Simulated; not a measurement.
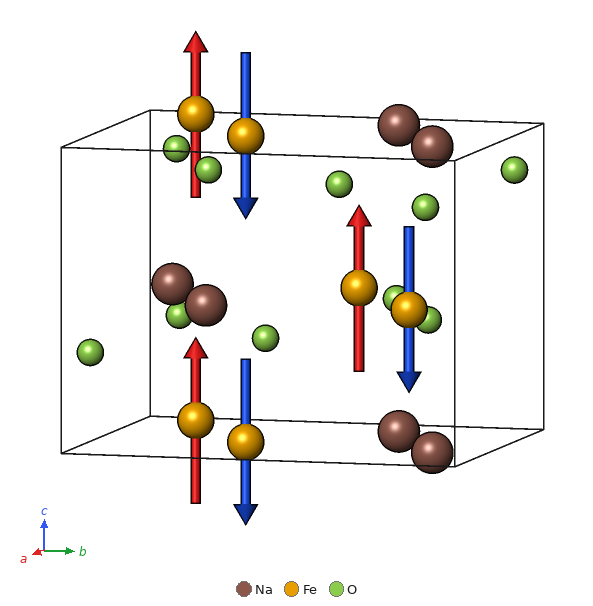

Spheres-only representation of a periodic structure, projected slightly off an axis. Lines trace the edges of the simulation cell. Arrows are the site magnetic moments above 0.25 μB (those induced on non-metal atoms are left out); longer means larger, and red and blue are up and down (without spin-orbit coupling the axis itself is arbitrary).

This is the lowest state found for NaFeO2. The numbers come from DFT, PAW plane waves, PBE, using an energy cutoff of 420 eV, the zone sampled with 3×3×4 points, Fermi-Dirac smearing of 0.1 eV, collinear spins.

Question: Which kind of magnetic order is this?

Answer: Antiferromagnetic (within this cell). Site moments: 2 Fe +3.2 μB and 2 Fe −3.2 μB. The net spin moment of the whole cell is 0.0 μB.

The model is a structure as deposited in the Crystallography Open Database, scaled to 100.3 % of the listed volume; its atoms and cell weren't optimised. It was run through an electronic-structure code as a DFT input.

At this level of theory the cell isn't at rest (force components up to 0.8 eV/Å), so its distances can differ from those at equilibrium, the more so the softer the solid, and its magnetic state may change on relaxation.

Cost: the run behind this (16 atoms in its input) needed 1.7 min (wall time) on 2 threads (processor not recorded). The program was a development build.
